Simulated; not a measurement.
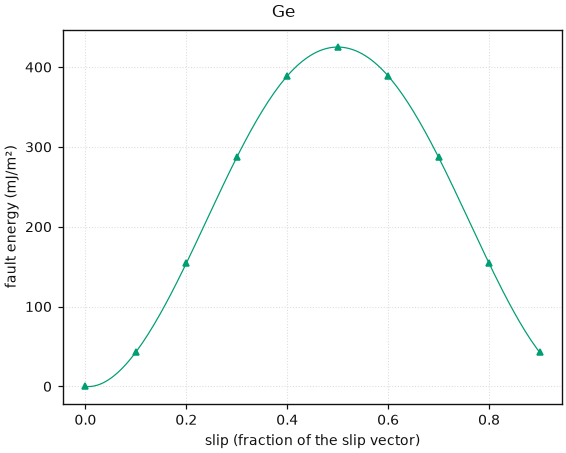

The plot gives the computed fault energy against slip for Ge, space group I4_1/amd (No. 141).

Starting cell:
```xyz
8
Lattice="0.0000 0.0000 -2.7933 -2.5630 -2.5630 -1.3967 -10.2521 10.2521 0.0000" Properties=species:S:1:pos:R:3 pbc="T T T"
Ge   -1.9223   -0.6408   -2.0950
Ge   -9.6113    7.0483   -0.6983
Ge   -7.0483    4.4853   -2.0950
Ge   -4.4853    1.9223   -0.6983
Ge   -4.4853   -0.6408   -1.3967
Ge  -12.1743    7.0483   -2.7933
Ge   -9.6113    4.4853   -1.3967
Ge   -7.0483    1.9223   -2.7933
```

How it was computed, with an electronic-structure code: rigid slide of a crystal across a plane by tilting cell vector c, one fault a cell, unrelaxed, by plane-wave density functional theory with PAW datasets, free energies less that of the undisturbed cell; scalar-relativistic. Level: PBEsol, no spin polarisation.

- wave cutoff: 420 eV
- k mesh: 22×16×4
- occupations: Gaussian
- smearing width: 0.15 eV
- k shift: (0, 0, 0) (mesh steps)
- start: relaxed
- height of the cut: 0 (fraction of cell vector c)
- slip vector: (1, 0) (multiples of cell vectors a and b)

The points at slip 0.6, 0.7, 0.8 and 0.9 follow from computed ones by symmetry.

From this curve and the settings, what does the calculation give for the shear traction at the same points?

The shear traction goes from 0.00 GPa at slip 0.0 to −2.97 GPa at 0.9, not monotonically, with a high of 4.70 GPa at 0.2 and a low of −4.70 GPa at 0.8.

```
slip (fraction of the slip vector)  shear traction (GPa)
                               0.0                  0.00
                               0.1                  2.97
                               0.2                  4.70
                               0.3                  4.48
                               0.4                  2.58
                               0.5                 -0.02
                               0.6                 -2.58
                               0.7                 -4.48
                               0.8                 -4.70
                               0.9                 -2.97
```

Cost: 6 of the runs behind this (PBEsol single point; inputs of 8 atoms) took 55 to 75 s of wall time each (median 60 s), on 2 threads of AMD EPYC 9R45 (Zen 5). Launch command: `dft run input.yaml --threads 2 --pin off --max-ram 5120MiB --backend cpu --events-out ev --progress --plain --runs-dir out`. The hosts were shared, and the program was a development build.
